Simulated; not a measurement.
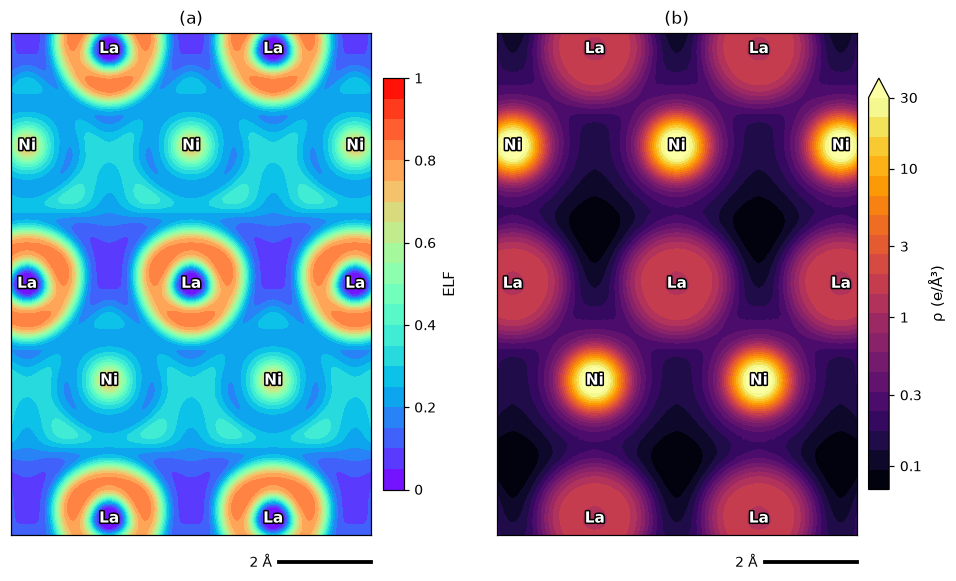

Figure 1: LaNi. (a) electron localisation function; (b) valence pseudo-density on the (001) plane of the conventional cell.

Space group Cmcm; a cell that goes back to a database of computed crystals (as listed there, or changed since), not necessarily the ambient phase; not relaxed (largest force 1.0 eV/Å); computed pressure about 21 GPa in this cell; computed without spin polarisation.

These are results of an electronic-structure code, DFT, PBE, PAW with the program's default frozen-core files, scalar-relativistic, not measurements.

The calculation's input:

```
crystal:
  lattice:
    - [1.7830438872, -5.1031454256, 0.0]
    - [1.7830438872, 5.1031454256, 0.0]
    - [0.0, 0.0, 4.0841580392]
  atoms:
    - { symbol: La, position: [0.86654421, 0.13345579, 0.75] }
    - { symbol: La, position: [0.13345579, 0.86654421, 0.25] }
    - { symbol: Ni, position: [0.57280417, 0.42719583, 0.75] }
    - { symbol: Ni, position: [0.42719583, 0.57280417, 0.25] }
kpoints:
  mp_grid: { grid: [7, 7, 6] }
scf:
  occupations: { method: fermi_dirac, width: 0.08 }
hamiltonian:
  xc: pbe
  pseudopotentials: { kind: paw }
output:
  forces: true
  stress: true
  eigenvalues: true
  write_density: true
  write_potential: true
  elf: true
  volumetric_format: npy
```

Run with:

```sh
dft run input.yaml --threads 2 --pin off --max-ram 6144MiB --backend cpu --events-out ev --progress --plain --runs-dir out
```

Below, planes, directions and counts refer to the conventional cell (a = 3.57 Å, b = 10.21 Å, c = 4.08 Å, α = 90.00°, β = 90.00°, γ = 90.00°).

**What do the fields say about this system?**

The plane passes through La and Ni nuclei.
La–Ni (2.76 Å): ρ at the midpoint is about 0.32 e/Å³; the ELF is about 0.20 at the midpoint (no shared electron pair shows on this line).
La–Ni (3.00 Å): ρ at the midpoint is about 0.23 e/Å³; the ELF is about 0.25 at the midpoint: no shared electron pair shows on this line.
Between the atoms the lowest density in this plane is 0.07 e/Å³.
The features right at La and Ni lie inside the PAW spheres, where the map follows smoothed inner orbitals and isn't to be read closely.

**Does the calculation make it a metal, or give it a gap?**

It is gapless in this calculation (a metal or semimetal).

The run behind this (4 atoms in its input) took 7.3 s (wall time) on 2 threads of AMD EPYC 7R43 (Zen 3), with a peak memory of 0.52 GiB. The host was shared, and the program was a development build.
